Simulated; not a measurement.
Run report: ZrS2, band-structure calculation

The run: band-structure calculation of ZrS2 (P-3m1, 3 atoms in the cell). Method and program: DFT PBE+D3(BJ), scalar-relativistic, plane waves, PAW, no spin polarisation.

The structure derives from a Materials Project entry.

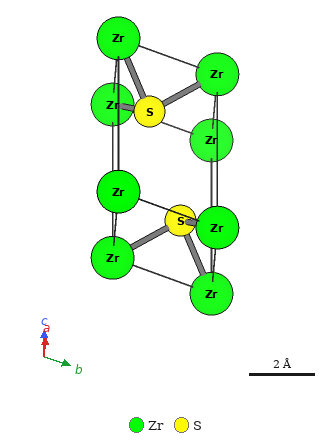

Fig. 1: The structure as given in the input (ball-and-stick view of the cell of the calculation, seen at an oblique angle). An atom can appear more than once, as a periodic image. Near neighbours in the periodic cell (some may lie outside the picture): Zr has 6 S at 2.56 Å; S has 3 Zr at 2.56 Å.

Results in brief

```csv
quantity,value
outcome,converged
space group (tolerance 0.01 Å),P-3m1 (164)
electrons treated,24
free energy,−5993.6692 eV
Fermi energy,8.125 eV
gap on the k-point mesh,0.66 eV
gap on the band path,0.66 eV
pressure,0.00 GPa
largest force (length of the vector),under 0.001 eV/Å
hardware,"1 thread of Arm Neoverse V1, 24 GiB of memory available, shared host"
wall time,45 s
peak memory,0.46 GiB
```

Input file
```yaml
crystal:
  lattice:
    - [3.6346710761, 0.0, 0.0]
    - [-1.817335538, 3.1477174863, 0.0]
    - [0.0, 0.0, 5.7209341522]
  atoms:
    - { symbol: Zr, position: [0.0, 0.0, 0.0] }
    - { symbol: S, position: [0.6666666667, 0.3333333333, 0.7446994448] }
    - { symbol: S, position: [0.3333333333, 0.6666666667, 0.2553005552] }
basis:
  ecutwfc: 420
kpoints:
  mp_grid: { grid: [12, 12, 6] }
  band_path:
    path:
      - [[0.0, 0.0, 0.0], [0.5, 0.0, 0.0], [0.33333333, 0.33333333, 0.0], [0.0, 0.0, 0.0], [0.0, 0.0, 0.5], [0.5, 0.0, 0.5], [0.33333333, 0.33333333, 0.5], [0.0, 0.0, 0.5]]
      - [[0.5, 0.0, 0.5], [0.5, 0.0, 0.0]]
      - [[0.33333333, 0.33333333, 0.5], [0.33333333, 0.33333333, 0.0]]
    npoints: 14
hamiltonian:
  xc: pbe
  dispersion: d3bj
scf:
  occupations: { method: gaussian, width: 0.02 }
  n_extra_bands: 7
output:
  forces: true
  stress: true
  eigenvalues: true
  populations: true
  dos: { projected: true, de: 0.02, nscf_kmesh: { grid: [18, 18, 9] } }
  bader: true
  write_density: true
  write_potential: true
  elf: true
  volumetric_format: npy
```

Launch command:
```bash
dft run input.yaml --threads 1 --pin off --max-ram 2560MiB --backend cpu --events-out ev --progress --plain --runs-dir out
```

Log
```
scf.n_extra_bands = 7 over 12 filled bands (N_el = 24.0): the run solves 19 bands
Engine: dft, aarch64-unknown-linux-gnu
Pseudopotentials: kind: paw
Pseudopotential: Zr, paw, valence charge 12, recommended cutoff 420 eV (normal), Zr.paw
Pseudopotential: S, paw, valence charge 6, recommended cutoff 420 eV (normal), S.paw
Functional definition: PBE
  parameter kappa = 0.804
  parameter beta = 0.06672455060314922
  exchange = pbe_x(kappa = kappa, mu = beta*pi^2/3)
  correlation = pbe_c(beta = beta)
Crystal: 3 atoms, lattice volume = 65.453 Å³
Basis set: ecut = 420 eV, 1255 PW (Γ), exchange–correlation on 50×50×80 points (8 copies of the dense FFT grid, shifted against one another)
Bands: 19, of which v1, the nominal top of the filled ones, is band 12 counted from 1 (11 counted from 0)
Symmetry: 12 space group operations
Space group: P-3m1 (ITA 164), of the structure as read, at distance tolerance 4.0e-5 Å
k-points: 100 of 864
Non-local potential: Zr, projectors of the file, l = 0: 3, l = 1: 2, l = 2: 2, l = 3: 2
Non-local potential: S, projectors of the file, l = 0: 2, l = 1: 2, l = 2: 2
PAW form: soft (Blöchl's): semilocal exchange-correlation on the pseudo side does not see the compensation charge
PAW one-centre angular grid: Zr, 590 points (default); XC on 64 Gauss nodes
PAW one-centre angular grid: S, 110 points (default); XC on 64 Gauss nodes
Initial density: superposition of atomic densities (neutral atoms: chi_scale 0, normalization atom), corrected by the library's trained network
Initial wavefunctions: pseudopotential atomic-orbital guess
Functional: x = pbe(κ = 0.804, μ = 0.2195149727645171), c = pbe(β = 0.06672455060314922)
SCF iter   1: F=—  HF=-5993.669928 eV  |F-HF|=—  |Δ(HF+E_count)|=         —  Δρ=1.36e-3  dr2=1.51e-3  ethr=1.77e-3  ⟨swp⟩=6.2  Hψ=10535  notcnv=0
preconditioner: auto → Resta (q_TF=auto, 2.308 Å⁻¹)  ε∞=4.7  [insulator: Δε(μ)=0.660 eV  Ē_g=9.545 eV  σ=0.020 eV  W_gap=1.00  n_scr=22 (ndim 8)  ℏωp=18.4 eV  f_vac=0.008  D(μ)=0.00/eV (n_scr^D=0)  ε∞_Penn≈4.7]
SCF iter   2: F=—  HF=-5993.669015 eV  |F-HF|=—  |Δ(HF+E_count)|=   9.13e-4  Δρ=7.27e-4  dr2=4.20e-4  ethr=6.29e-6  ⟨swp⟩=2.1  Hψ=3769  notcnv=0  defer=148
SCF iter   3: F=—  HF=-5993.669197 eV  |F-HF|=—  |Δ(HF+E_count)|=   1.82e-4  Δρ=1.49e-4  dr2=2.57e-5  ethr=1.75e-6  ⟨swp⟩=2.0  Hψ=2489  notcnv=0  defer=148
SCF iter   4: F=—  HF=-5993.669223 eV  |F-HF|=—  |Δ(HF+E_count)|=   2.66e-5  Δρ=4.91e-5  dr2=3.15e-6  ethr=1.07e-7  ⟨swp⟩=2.0  Hψ=2356  notcnv=0  defer=148
SCF iter   5: F=—  HF=-5993.669224 eV  |F-HF|=—  |Δ(HF+E_count)|=   5.80e-7  Δρ=2.11e-5  dr2=6.13e-7  ethr=1.31e-8  ⟨swp⟩=2.1  Hψ=2617  notcnv=0  defer=148
SCF iter   6: F=-5993.669224 eV  HF=-5993.669224 eV  |F-HF|=3.76e-8  |Δ(HF+E_count)|=   9.86e-8  Δρ=5.58e-6  dr2=5.58e-8  ethr=4.17e-10  ⟨swp⟩=10.8  Hψ=12534  notcnv=0
SCF 1 converged in 6 iterations: F = -5993.669224 eV  dr2 = 5.58e-8
  greatest PAW one-centre occupation: 0.995 electrons in one spin orbital (limit 2), on the Zr atom at site 0 (counted from 0), in its partial waves of l = 0
```

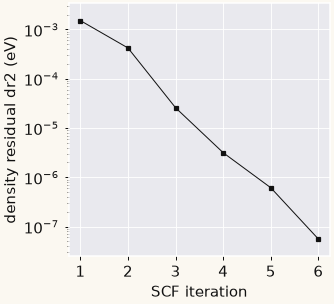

Fig. 2: Convergence of the self-consistent field: density residual dr2 against the SCF iteration. The residual falls at every step.

```
NSCF: frozen V_eff on 129 k-points
NSCF: frozen V_eff on 293 k-points
SCF converged after 6 iterations
Free energy (F): -5993.669224 eV
Harris-Foulkes:  -5993.669224 eV  (|F-HF|=3.76e-8)
Internal energy: -5993.669224 eV  (E = F + TS)
E sigma→0 (E₀):  -5993.669224 eV
Fermi energy:    8.125225 eV
--- Per-component energies (eV) ---
  E_band       = -152.340956
  E_kinetic    = 547.686730
  E_local      = -1223.999207  (includes V_loc(G=0)·N_el)
  E_nonlocal   = 134.712281
  E_hartree    = 423.026610
  E_xc         = -357.272011
  E_vxc        = -367.528116  (∫ρ·V_xc dr)
  E_paw        = -4153.884473  (= ΣΔE_a)
  E_vpaw       = -89.260669  (= ΣTr[D̂ρ^β])
  E_aug_tail   = 0.000027  (compensation charges beyond the density's cutoff)
  E_ewald      = -1362.848913
  E_disp       = -1.090267  (pairwise vdW)
  E_smearing   = -0.000000  (= −TS)
  E_closure    = -0.000000  (closes the sum)
  Σ components = -5993.669224   (vs F -5993.669224, Δ=0.00e0)
--- Forces (eV/Å), atoms counted from 1 ---
  atom   1  Zr     0.00000000     0.00000000     0.00000000
  atom   2  S      0.00000000     0.00000000    -0.00018958
  atom   3  S     -0.00000000    -0.00000000     0.00018958
  max |Σ_I F_I| component: 9.25e-18 eV/Å
--- Stress (GPa, compression-positive) ---
       -0.003017      -0.000000      -0.000000
        0.000000      -0.003017       0.000000
       -0.000000       0.000000      -0.006409
  P = ⅓ Tr σ = -0.0041 GPa (-0.041 kbar)
--- Band table (eV; the first three rows and the last of 100) ---
  k-point 0: bands = ["-41.3107", "-19.3882", "-19.2251", "-19.2251", "-5.2272", "-3.5983", "2.9905", "4.8206", "4.8206", "7.5540", "7.5540", "7.7957", "9.2073", "9.2073", "9.9105", "12.4263", "12.4263", "13.3438", "13.6500"]
  k-point 1: bands = ["-41.3107", "-19.3885", "-19.2251", "-19.2251", "-5.1580", "-3.7154", "3.2258", "4.8352", "4.8352", "7.2862", "7.5013", "7.5013", "9.1946", "9.1946", "10.0862", "12.5510", "12.5510", "13.4628", "14.0319"]
  k-point 2: bands = ["-41.3107", "-19.3890", "-19.2251", "-19.2251", "-4.9793", "-3.9851", "3.8356", "4.8654", "4.8654", "6.3020", "7.3991", "7.3991", "9.1686", "9.1686", "10.2665", "12.8162", "12.8162", "13.7928", "14.8594"]
  k-point 99: bands = ["-41.2864", "-19.4228", "-19.4228", "-19.3158", "-3.8389", "-3.8389", "3.9906", "3.9906", "4.5712", "5.4463", "5.8040", "5.8040", "10.0231", "10.4591", "10.4591", "13.3690", "13.3690", "15.8747", "16.3607"]
--- Löwdin populations: 3 sites ---
  site symbol       q [e]
     0     Zr     11.2216
     1      S      6.3226
     2      S      6.3226
  spilling = 0.005547 (of n_electrons = 24.000000)
--- Bader charges: 3 sites ---
  site symbol  charge [e]  shift [e]
     0     Zr      2.0638     0.0012
     1      S     -1.0319     0.0006
     2      S     -1.0319     0.0006
  estimated error of the sums over rays = 7.4e-4 e
```

File bader_charges.tsv
```
# site	symbol	x_ang	y_ang	z_ang	partial_charge_e	electrons	volume_ang3	relative_density_drop	shared_charge_e	partial_wave_shift_e
# quadrature_error_electrons = 7.4e-4
0	Zr	0.0000	0.0000	0.0000	2.06383	37.93617	12.53	-	2.06383	0.00123
1	S	1.8173	1.0492	4.2604	-1.03191	17.03191	26.46	-	-1.03191	0.00061
2	S	0.0000	2.0985	1.4606	-1.03192	17.03192	26.46	-	-1.03192	0.00061
```

File populations.tsv
```
# site	symbol	l	j	q
# orbitals = lowdin
# n_electrons = 24.000000
# spilling = 0.005547
0	Zr	0_4S	-	1.965368
0	Zr	0_5S	-	0.530357
0	Zr	1_4P	-	5.994293
0	Zr	2_4D	-	2.731618
1	S	0_3S	-	1.756106
1	S	1_3P	-	4.566510
2	S	0_3S	-	1.756106
2	S	1_3P	-	4.566510
```

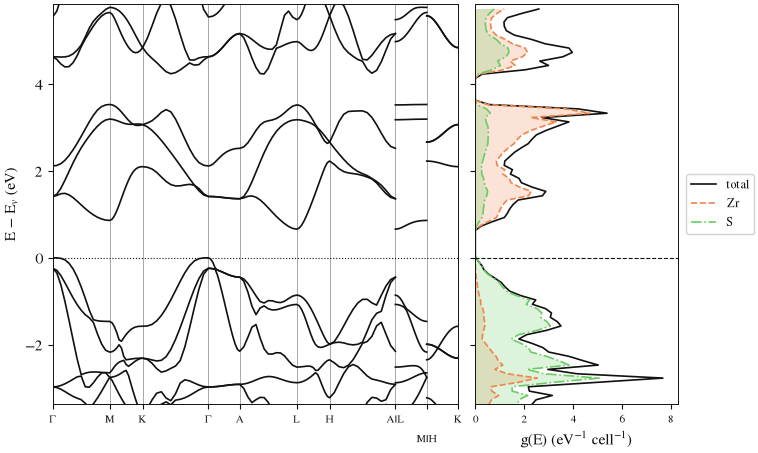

Fig. 3: Band structure along Γ–M–K–Γ–A–L–H–A|L–M|H–K and density of states (projected on Löwdin-orthogonalised atomic shells), with energies from the valence-band top. There is a gap of 0.66 eV on this path, indirect, from Γ to L.

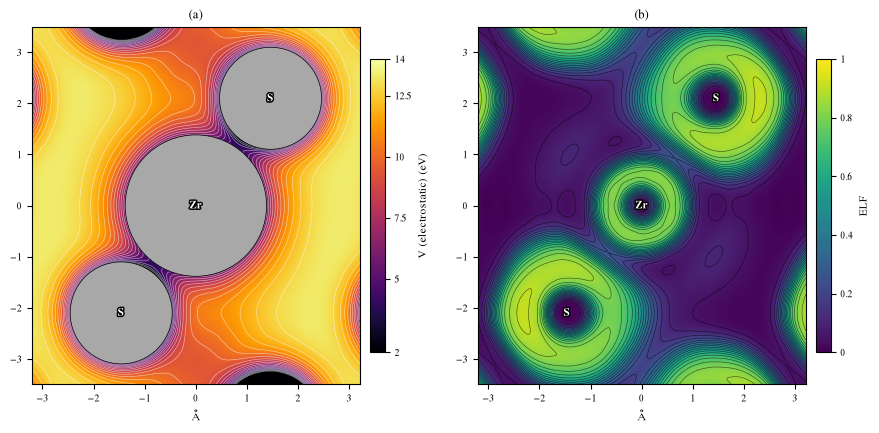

Fig. 4: (a) electrostatic potential (local pseudopotential plus Hartree) felt by an electron; (b) electron localisation function on the (110) plane of the conventional cell. Grey discs, where drawn, cover atomic cores. Atoms in the plane: Zr and S. Zr–S (2.56 Å): the ELF is about 0.40 at the midpoint. The strong features right at Zr lie inside the PAW spheres (semicore, d or f shells) and say nothing about bonding. Outside the cores the potential energy rises away from the atoms and is highest about 2.2 Å from the nearest atoms; outside the discs it spans about 11 eV, and its zero is arbitrary. The plotted fields are those of the smooth pseudo-waves, so they aren't physical inside the PAW spheres.

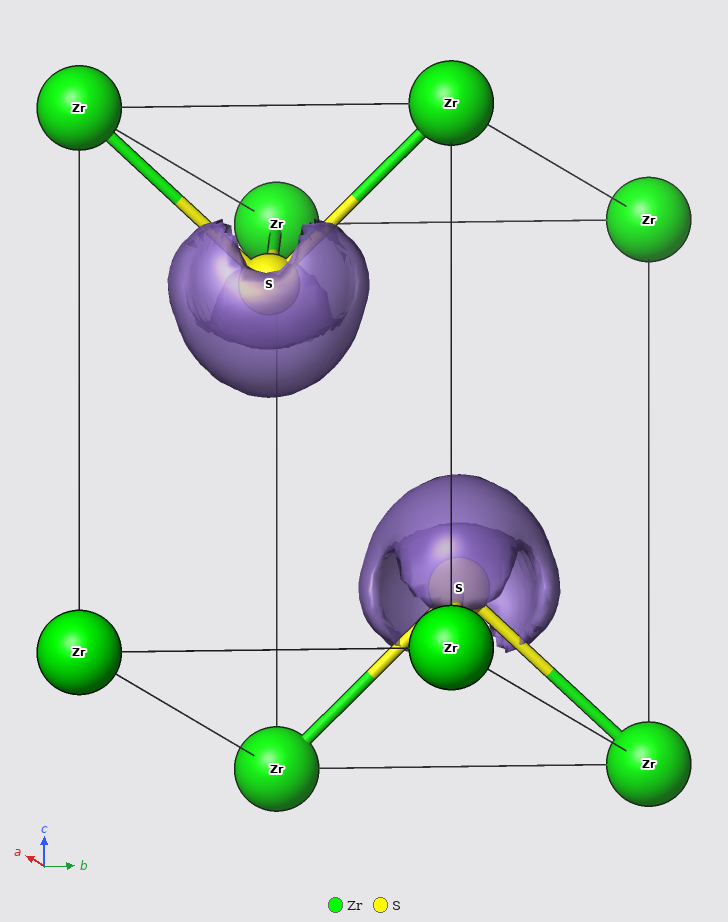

Fig. 5: Isosurface of the electron localisation function at 0.85 (purple), seen at an oblique angle. Core shells and regions of very low density are left out. Sticks mark near contacts. The outline is the cell set on symmetry axes. Values along some short contacts: Zr–S (2.56 Å): the ELF is about 0.40 at the midpoint.
